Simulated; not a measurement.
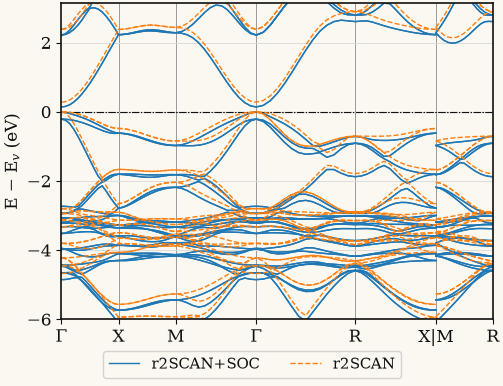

Band structures of Ag₂O, space group Pn-3m (No. 224), 6 atoms in the cell (cubic a = 4.718 Å), by two methods on the same cell. Each is counted from its own valence-band top.

**How do the methods compare?**

r2SCAN+SOC gives a gap of 0.14 eV along the path and r2SCAN gives a gap of 0.28 eV along the path.

Settings. r2SCAN+SOC: built-in PAW, spin-orbit coupling, no magnetisation, 5×5×5 k mesh, 500 eV cutoff, Fermi-Dirac smearing of 0.05 eV. r2SCAN: built-in PAW, no spin polarisation, no spin-orbit coupling, 5×5×5 k mesh, 500 eV cutoff, Fermi-Dirac smearing of 0.05 eV.

Bands are joined in order of energy. The PAW data sets were made with another functional. LDA, GGA and most meta-GGA functionals understate gaps.

Run times: of two timed runs behind this (inputs of 6 atoms), the shorter needed 22 s of wall time and the longer 4.1 min, on 2 threads of Arm Neoverse V1. The hosts were shared, and the program was a development build.
